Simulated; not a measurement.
Consider MnO₂.

```xyz
6
Lattice="4.4004 0.0000 0.0000 0.0000 4.4004 0.0000 0.0000 0.0000 2.8671" Properties=species:S:1:pos:R:3 pbc="T T T"
Mn    2.2002    2.2002    1.4335
Mn    0.0000    0.0000    0.0000
O     3.5420    0.8584    1.4335
O     3.0586    3.0586    0.0000
O     0.8584    3.5420    1.4335
O     1.3418    1.3418    0.0000
```

Space group P4₂/mnm; a structure from a database of computed crystals, not necessarily the ambient phase; computed pressure about −3 GPa in this cell; the SCF solution may not be the lowest one; the program warned that another magnetic order may lie lower; spin-polarised.

Theory: Kohn-Sham DFT of a periodic cell, PBEsol, built-in PAW.

What will maps of the valence pseudo-density, electron localisation function and spin density show?

Mn–O (1.90 Å): the density is about 0.77 e/Å³ at the midpoint; the ELF peaks at about 0.85 in the valence shell of O, 0.6 Å from its nucleus, and is about 0.25 at the midpoint; no localised pair shows between them.
The spin density sits on Mn: +2.4 μB (×2) in one cell of 6 atoms, with smaller moments on O (up to +0.10 μB): parallel moments (a ferromagnetic arrangement) in this solution. The cell of the calculation (6 atoms) carries 6.0 μB of net spin moment.

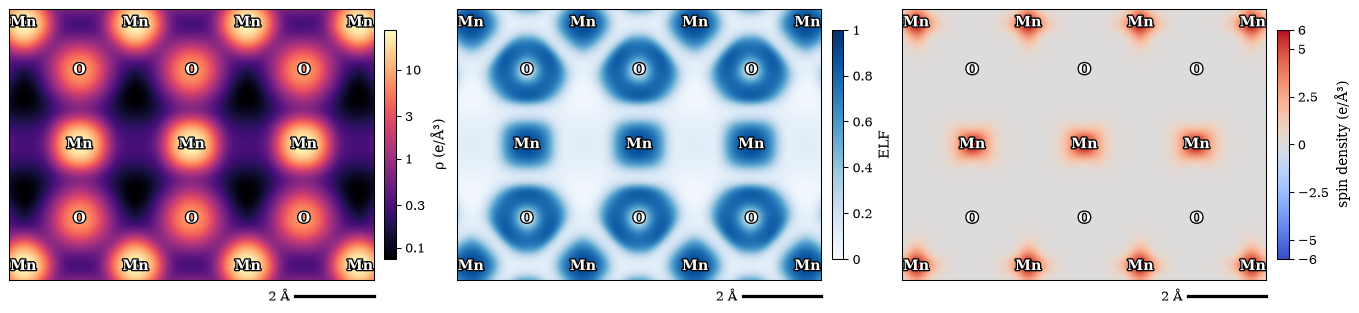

Computed valence pseudo-density, electron localisation function and spin density on the (110) plane of the conventional cell, in this order. 

Core electrons are frozen (PAW), and the valence fields are smoothed inside the atomic spheres.

Time and hardware: a run of the PBEsol single point behind this (6 atoms in its input) took 14 s on one thread of Intel Xeon at 2.3 GHz, with a peak memory of 0.51 GiB. Command: `dft run input.yaml --threads 1 --pin off --max-ram 3584MiB --backend cpu --events-out ev --progress --plain --runs-dir out`. The host was shared, and the program was a development build.
